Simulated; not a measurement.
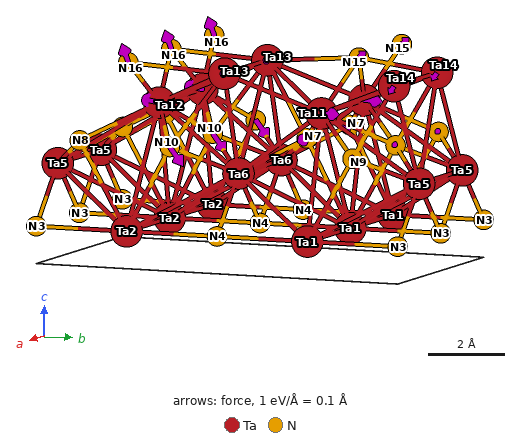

Starting geometry of a slab of composition TaN (cut from the P6/mmm phase) with the computed forces as purple arrows. The picture is a ball-and-stick view of the 2 × 1 repeat of the cell, outlined in the plane, without the vacuum, seen slightly off an axis.

Case: upper atoms moved at random (sigma 0.25 Å), then relaxed. The slab is the (1 0 0) face of TaN. 6 atoms are held fixed.

Computed with an electronic-structure code, DFT PBEsol, scalar-relativistic, plane waves, PAW. Set-up: plane-wave cutoff 420 eV; k-point mesh 12 × 4 × 1; occupations gaussian; smearing width 0.1 eV; no spin polarisation; dipole correction; atoms relaxed in a fixed cell; force threshold 0.02 eV/Å; at most 90 steps.

What follows when this structure is relaxed?

It isn't relaxed: the largest force vector, on Ta12, is 10.41 eV/Å. The final displacements follow the starting forces only in part (cosine between the two patterns 0.31). After 10 accepted moves (11 points after the start) the energy has fallen by 9.236 eV per cell of the calculation. Largest force component left free by the constraints: 7.9 eV/Å at the start, 0.0098 eV/Å at the end. 1 step only repeated the SCF at the same geometry. The largest moves, 0.65 Å, are those of N9 and N10. N9 goes at 38° to the normal (−c side). Largest moves by element: N 0.65 Å, Ta 0.55 Å. The cell doesn't change. Some distances before and after: N9–Ta14 2.299 → 3.173 Å, Ta13–N16 2.687 → 1.912 Å, N10–Ta13 2.488 → 3.179 Å, Ta1–N9 2.638 → 1.993 Å. Near contacts open, among them: N9–Ta14 (2.30 → 3.17 Å). Bond angles that change, for instance: Ta12–N16–Ta13 71.1° → 109.6°, Ta5–N9–Ta11 177.4° → 146.1°, Ta12–N16–Ta13 81.4° → 109.6°. Cost: 4.5 min on 4 threads of Intel(R) Xeon(R) 6975P-C (Granite Rapids), on a shared host, peak memory 2 GiB.
